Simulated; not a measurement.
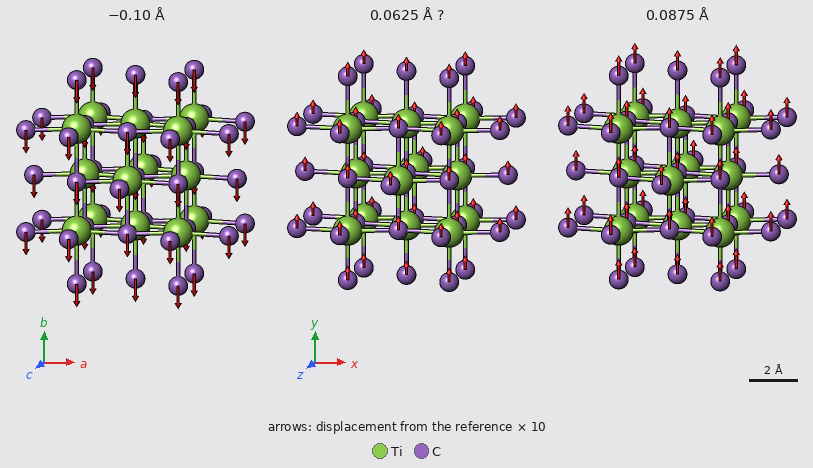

Energy scan for solid TiC (Fm-3m), in which the whole C sublattice is shifted rigidly, along Cartesian [0 1 0], all else fixed. A ball-and-stick model of the conventional cell (4 times the calculation's cell), seen along the c axis, with a slight tilt. Red arrows: displacements from the reference. Lengths and directions refer to the drawn axes.

Level of theory: DFT r2SCAN, scalar-relativistic, plane waves, PAW. Settings: plane-wave cutoff 500 eV; k-point mesh 18 × 18 × 18; occupations gaussian; smearing width 0.15 eV; no spin polarisation. Energies (free energies at the smearing named) are counted from the cell as listed in its source, which wasn't relaxed.

```tsv
displacement (Å)	ΔE (meV/cell)
−0.1000	44.9
−0.0500	11.4
0.0000	0.0
0.0125	0.7
0.0250	2.9
0.0375	6.4
0.0625	?
0.0750	25.6
0.0875	34.6
```

Q: Estimate the missing energy from the other rows, and compare with the calculation.

A: A straight line between the two neighbours gives 19.2 meV/cell. A cubic through the four nearest rows (0.0250, 0.0375, 0.0750, 0.0875) gives, with Lagrange weights, (−0.2000)(2.9) + (0.5000)(6.4) + (1.0000)(25.6) + (−0.3000)(34.6) = 17.8 meV/cell. The calculation gives 17.8 meV/cell, so the cubic is right to the digits shown and the straight line 1.4 meV/cell too high, as the curve bends upwards here.

The whole profile:

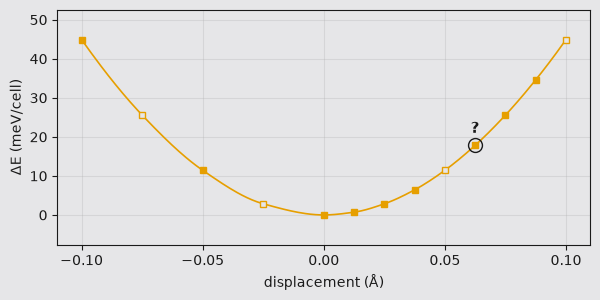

Run times: 9 of the runs behind this (r2SCAN single point; inputs of 2 atoms) took 15 to 23 s of wall time each (median 21 s), on one thread of AMD EPYC 7R43 (Zen 3) or Intel Xeon at 2.5 GHz (Skylake/Cascade Lake). Launch command: `dft run input.yaml --threads 1 --pin off --max-ram 2560MiB --backend cpu --events-out ev --progress --plain --runs-dir out`. The hosts were shared, so the times are rough. The program was a development build.
